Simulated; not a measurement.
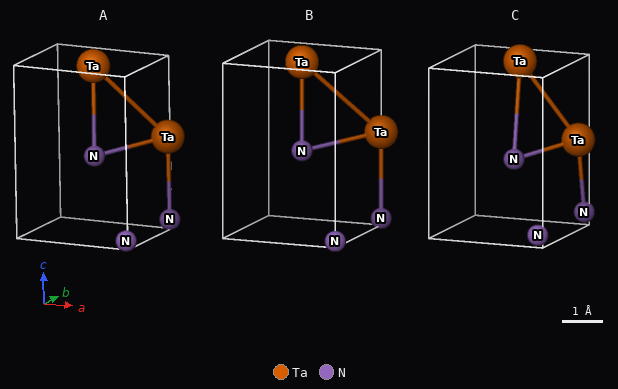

3 geometries from one relaxation of crystalline TaN (set up in P-1), in shuffled order. The picture is a ball-and-stick view of the cell of the calculation, seen slightly off an axis.

Case: a zone-boundary wave of random shape, sigma 0.25 Å; relaxed back.

These are results of an electronic-structure code, DFT PBEsol, scalar-relativistic, plane waves, PAW, not measurements. (plane-wave cutoff 420 eV; k-point mesh 12 × 12 × 8; occupations gaussian; smearing width 0.15 eV; no spin polarisation; cell and atoms relaxed; force threshold 0.01 eV/Å; at most 80 steps)

### Put them in the order of the run, from the start to the converged end.

C, A, B. They are steps 0, 2, 13, at +911 meV per atom, +86.3 meV per atom relative to the last. The energy falls by 911 meV per atom in 10 accepted moves (13 points after the start). Largest force component: 9.5 eV/Å at the start, 0.00034 eV/Å at the end. Pressure: 54.05 GPa at the start and 0.01 GPa at the end. The line search rejected the trial step at point 4 of the run, counted from 0. At 2 points the geometry stayed and the basis and grid were re-selected for the new cell (energy shift of 0.3 meV per atom at most each time). The largest moves relative to the cell, 0.36 Å, are those of Ta atoms. Largest moves by element: Ta 0.36 Å, N 0.21 Å. The drawn cell changes as follows: a = b 3.094 → 3.054 Å (−1.3 %), c 4.376 → 4.500 Å (+2.8 %); the volume changes by +0.2 %. Among the contacts that change: Ta–Ta 3.563 → 2.923 Å, Ta–Ta 2.735 → 3.326 Å, N–Ta 2.644 → 2.181 Å, N–Ta 1.793 → 2.181 Å. Bond angles that change, for instance: Ta–N–Ta 162.7° → 180.0°, Ta–N–Ta 151.2° → 163.7°, Ta–N–Ta 78.0° → 88.9°. The space group (tolerance 0.01 Å) goes from P-1 (No. 2) to P4/nmm (No. 129).

The PBEsol cell relaxation behind this (4 atoms in its input) took 8.8 min (wall time) on one thread of Intel Xeon Platinum 8259CL (Skylake/Cascade Lake), with a peak memory of 0.75 GiB. The command was `dft run input.yaml --threads 1 --pin off --max-ram 2560MiB --backend cpu --events-out ev --progress --plain --runs-dir out`. The host was shared, and the program was a development build.
